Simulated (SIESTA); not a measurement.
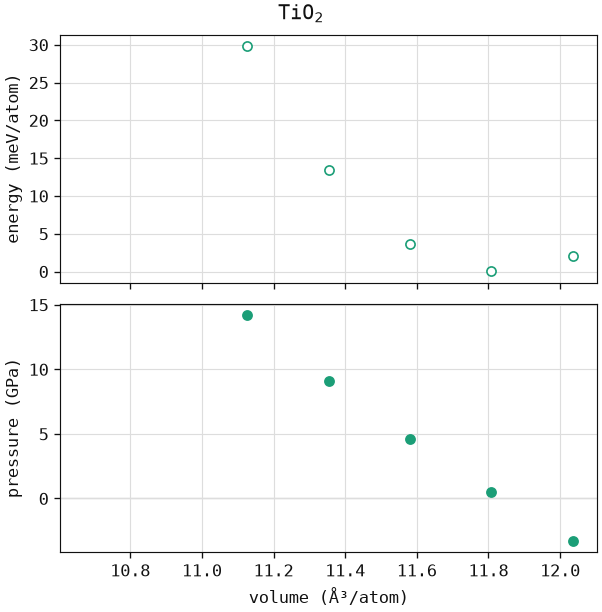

The plot gives the computed energy and pressure against volume for TiO₂, space group I4_1/amd (No. 141).

Structure:
```xyz
6
Lattice="-1.8921 1.8921 4.7573 1.8921 -1.8921 4.7573 1.8921 1.8921 -4.7573" Properties=species:S:1:pos:R:3 pbc="T T T"
Ti    0.0000    1.8921    2.3786
Ti    0.0000    0.0000    0.0000
O     0.0000    0.0000    7.5346
O     0.0000    1.8921    0.3987
O     0.0000    1.8921    4.3586
O     0.0000    0.0000    1.9800
```

Computed with SIESTA 5.4.2: DFT in numerical atomic orbitals with pseudopotentials, no spin polarisation; energies at scaled volumes of the given cell, shape and fractions fixed, counted from the fit's minimum, third-order Birch-Murnaghan fit. Level: PBE.

- k mesh: 7×7×7
- occupations: Fermi–Dirac
- smearing width: 0.05 eV
- potentials: PseudoDojo 0.4 standard, converted to PSML, two zetas on semicore shells
- program settings: basis DZP, mesh cutoff 800 Ry

The points at volume 10.67 Å³/atom and 10.90 Å³/atom are left out of the plot. What values does the calculation give there?

| volume (Å³/atom) | energy (meV/atom) | pressure (GPa) |
| --- | --- | --- |
| 10.67 | 86.08 | 25.89 |
| 10.90 | 53.81 | 19.75 |

Note: mulliken charges mean little with such far-reaching orbitals; the atomic fractions, and in a volume scan the shape, are frozen while scaling, which makes layered, chain and framework solids too stiff.

The PBE equation of state behind this (6 atoms in its input) took 12 min of wall time on one thread of Arm Neoverse V2. The host was shared, so the time is rough.
